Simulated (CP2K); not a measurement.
## A series of single points on TiTe2

System: TiTe2 (P-3m1, 3 atoms in the cell).
Method: Kohn-Sham DFT of a periodic cell, PBEsol, GTH-PBE with UZH-TZVP basis, no spin polarisation (CP2K 2026.2).

The 6 runs differ only in the geometry, by an even scaling of the cell at fixed fractional positions. The structure derives from an entry of the Crystallography Open Database.

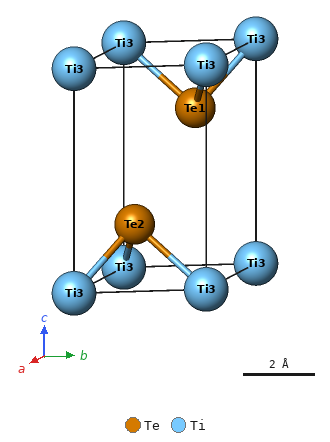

Figure 1. The structure of run 4 (ball-and-stick view of the cell of the calculation, seen slightly off an axis; atoms are numbered from 1 in the order of the input). An atom can appear more than once, as a periodic image.

### Input of run 4
```
&GLOBAL
  PROJECT tite2_eos
  RUN_TYPE ENERGY_FORCE
  PRINT_LEVEL LOW
&END GLOBAL
&FORCE_EVAL
  METHOD QS
  STRESS_TENSOR ANALYTICAL
  &DFT
    BASIS_SET_FILE_NAME BASIS_MOLOPT_UZH
    POTENTIAL_FILE_NAME POTENTIAL_UZH
    WFN_RESTART_FILE_NAME previous-RESTART.kp
    &MGRID
      CUTOFF 450
      REL_CUTOFF 60
      NGRIDS 5
    &END MGRID
    &QS
      METHOD GPW
      EPS_DEFAULT 1.0E-10
    &END QS
    &KPOINTS
      SCHEME MONKHORST-PACK 8 8 4
      GAMMA_CENTERED T
      SYMMETRY T
      SYMMETRY_BACKEND SPGLIB
    &END KPOINTS
    &SCF
      SCF_GUESS RESTART
      EPS_SCF 1.0E-6
      MAX_SCF 100
      ADDED_MOS 15
      CHOLESKY OFF
      EPS_EIGVAL 1.0E-7
      &DIAGONALIZATION ON
        ALGORITHM STANDARD
      &END DIAGONALIZATION
      &MIXING ON
        METHOD BROYDEN_MIXING
        ALPHA 0.4
        BETA 1.5
        NBUFFER 8
      &END MIXING
      &SMEAR ON
        METHOD FERMI_DIRAC
        ELECTRONIC_TEMPERATURE [K] 580.226
      &END SMEAR
    &END SCF
    &XC
      &XC_FUNCTIONAL
        &GGA_X_PBE_SOL
        &END GGA_X_PBE_SOL
        &GGA_C_PBE_SOL
        &END GGA_C_PBE_SOL
      &END XC_FUNCTIONAL
    &END XC
    &PRINT
      &KPOINTS ON
      &END KPOINTS
      &MULLIKEN ON
      &END MULLIKEN
      &MO ON
        ENERGIES T
        OCCUPATION_NUMBERS T
        &EACH
          QS_SCF 0
        &END EACH
        ADD_LAST NUMERIC
      &END MO
    &END PRINT
  &END DFT
  &SUBSYS
    &CELL
      ABC 3.8020139740 3.8020139740 6.5410343667
      ALPHA_BETA_GAMMA 90.0000000000 90.0000000000 120.0000000002
      PERIODIC XYZ
    &END CELL
    &COORD
      Te  -0.0000000002 2.1950937914 4.8220505351
      Te  1.9010069872 1.0975468956 1.7189838316
      Ti  0.0000000000 0.0000000000 0.0000000000
    &END COORD
    &KIND Te
      BASIS_SET TZVP-MOLOPT-PBE-GTH-q6
      POTENTIAL GTH-PBE-q6
    &END KIND
    &KIND Ti
      BASIS_SET TZVP-MOLOPT-PBE-GTH-q12
      POTENTIAL GTH-PBE-q12
    &END KIND
    &PRINT
      &ATOMIC_COORDINATES ON
      &END ATOMIC_COORDINATES
      &CELL ON
      &END CELL
    &END PRINT
  &END SUBSYS
  &PRINT
    &FORCES ON
    &END FORCES
    &STRESS_TENSOR ON
    &END STRESS_TENSOR
  &END PRINT
&END FORCE_EVAL
```

Command:
```bash
OMP_NUM_THREADS=1 cp2k.psmp -i tite2_eos.inp -o tite2_eos.out
```

Run 3 has the same physical settings and fractional positions; its lattice vectors (Å) are:
```
   3.751650    0.000000    0.000000
  -1.875825    3.249024    0.000000
   0.000000    0.000000    6.454388
```

### Results, with one run withheld

| run | volume per atom (Å³) | free energy per atom, from the lowest run given (meV) | pressure (GPa) |
| --- | --- | --- | --- |
| 1 | 25.154 | 11.05 | 3.96 |
| 2 | 25.689 | 0.71 | 2.26 |
| 3 | 26.225 | ? | ? |
| 4 | 27.295 | 0.00 | −1.89 |
| 5 | 27.830 | 8.23 | −3.01 |
| 6 | 28.365 | 20.00 | −4.02 |

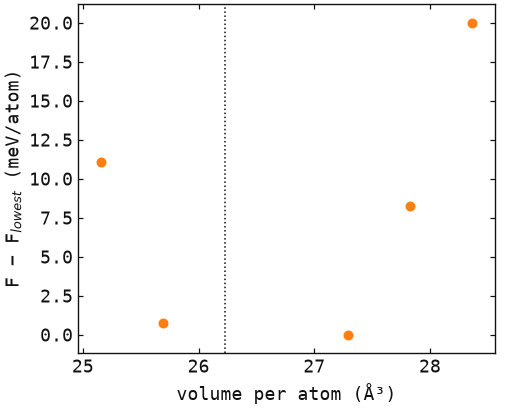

Figure 2. Free energy per atom of the runs given; the dotted line marks run 3.

Estimate the energy of run 3 from the others.

A cubic polynomial in V^(−2/3) (the Birch–Murnaghan form), fitted to the 5 runs given, misses them by under 0.01 meV per atom. With x = V^(−2/3) − 0.11161 Å⁻², it reads F = −4.031 − 1800.1 x + 9.9924e+05 x² + 1.0896e+06 x³ (meV per atom). At run 3 it gives −4.23 meV per atom, and the run itself gives −4.21. The slope of the fit gives a pressure −dF/dV of 0.72 GPa there, and the run prints 0.73 GPa. The fit has its minimum at 26.498 Å³ per atom, where V d²F/dV² gives 68.2 GPa. Cell shape and fractional positions are held, so this is the stiffness under even scaling; the relaxed bulk modulus wasn't computed and can be far lower in a crystal of layers, chains or molecules like this one.

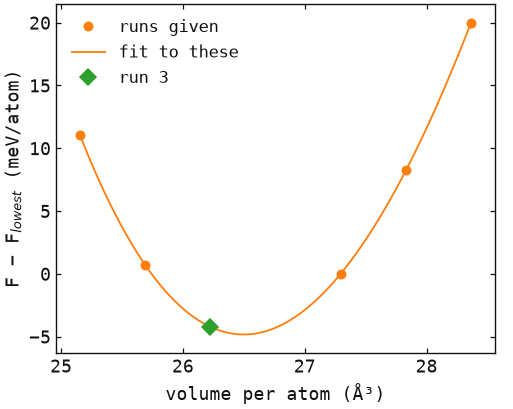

Figure 3. The fit and the withheld run.

### Some lines of the output (run 3)
```
[...]
 CELL| Volume [angstrom^3]:                                            78.673846
 CELL_REF| Volume [angstrom^3]:                                        78.673846
                        Smear method:                                FERMI_DIRAC
  Step     Update method      Time    Convergence         Total energy    Change
  Fermi energy:                                                 0.23612220533472
  Total energy:                                               -74.33823332570265
  Total energy (extrapolated to T->0):                        -74.33801953039550
 MO| E(Fermi):            0.236122 a.u.          6.425212 eV
 MO| Band gap:            0.102600 a.u.          2.791885 eV
 MO| Band gap:            0.119321 a.u.          3.246884 eV
```

Timing: 6 timed runs behind this (PBEsol single point; inputs of 3 atoms) took 20 to 22 s of wall time each (median 21 s), on one thread of Arm Neoverse V2. The hosts were shared with other jobs.
